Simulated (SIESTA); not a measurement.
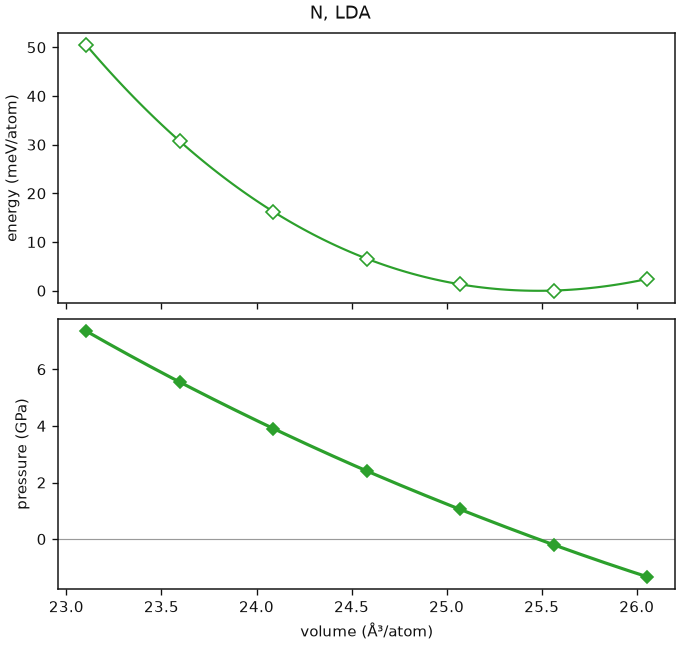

The figure shows the energy and pressure against volume for N, space group P2_13 (No. 198).

Cell as given: a = 5.815 Å, b = 5.815 Å, c = 5.815 Å, α = 90.00°, β = 90.00°, γ = 90.00°; 8 atoms.

Calculation (SIESTA 5.4.2): DFT in numerical atomic orbitals with pseudopotentials, no spin polarisation; energies at scaled volumes of the given cell, shape and fractions fixed, counted from the fit's minimum, third-order Birch-Murnaghan fit. Level: LDA.

```
         setting                                                                     value
          k mesh                                                                     4×4×4
     occupations                                                               Fermi–Dirac
  smearing width                                                                   0.05 eV
      potentials  PseudoDojo 0.4 standard, converted to PSML, two zetas on semicore shells
program settings                                             basis DZP, mesh cutoff 800 Ry
```

### What equilibrium volume and bulk modulus follow from the curve?

A third-order Birch–Murnaghan fit gives V0 = 25.48 Å³/atom, B0 = 62.6 GPa and B′ = 3.7.

### How does the pressure vary with volume?

It falls from 7.35 GPa at volume 23.11 Å³/atom to −1.33 GPa at 26.05 Å³/atom, and changes sign near 25.48 Å³/atom.

Note: mulliken charges mean little with such far-reaching orbitals; the atomic fractions, and in a volume scan the shape, are frozen while scaling, which makes layered, chain and framework solids too stiff.

Timing: a run of the LDA equation of state behind this (8 atoms in its input) needed 3.9 min of wall time on one thread of Arm Neoverse V1. The host was shared with other jobs, which can slow a run.
